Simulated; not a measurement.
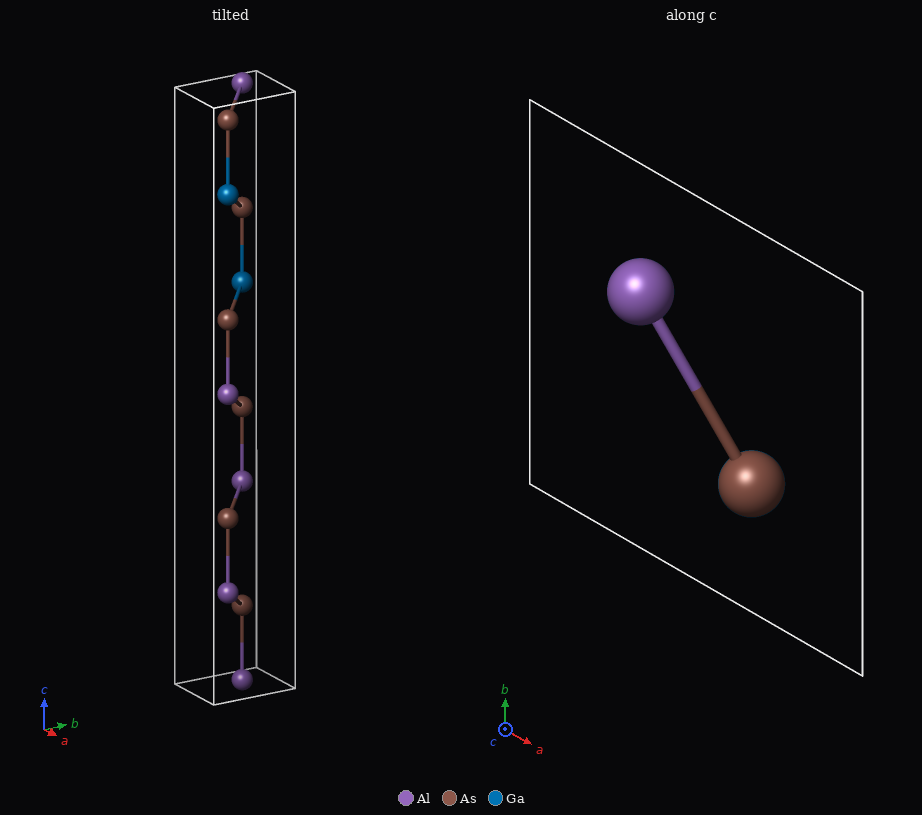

Drawn in the ball-and-stick manner and seen slightly off an axis and along the c axis. The parallelepiped is the conventional unit cell.

Explain the picture.

- The solid is Al2GaAs3.
- It belongs to space group P3m1 (No. 156) and has a primitive hexagonal lattice.
- The cell comprises 2 formula units: 4 Al, 2 Ga, 6 As.
- The coordination shell of Al holds four As in a tetrahedral arrangement. The Ga atoms are each bonded to four As in a tetrahedral arrangement.
- With all contacts inside bonding distance counted, the coordination numbers are As 4.
- The bonds build a three-dimensional framework.

The model was built from a structure based on an entry of the Materials Project. Relaxation method: DFT PBE, scalar-relativistic, plane waves, PAW.

Time and hardware: a run of the PBE cell relaxation behind this (12 atoms in its input) needed 76 s on 4 threads of AMD EPYC 7R43 (Zen 3), with a peak memory of 1.3 GiB. The host was shared with other jobs. The program was a development build.
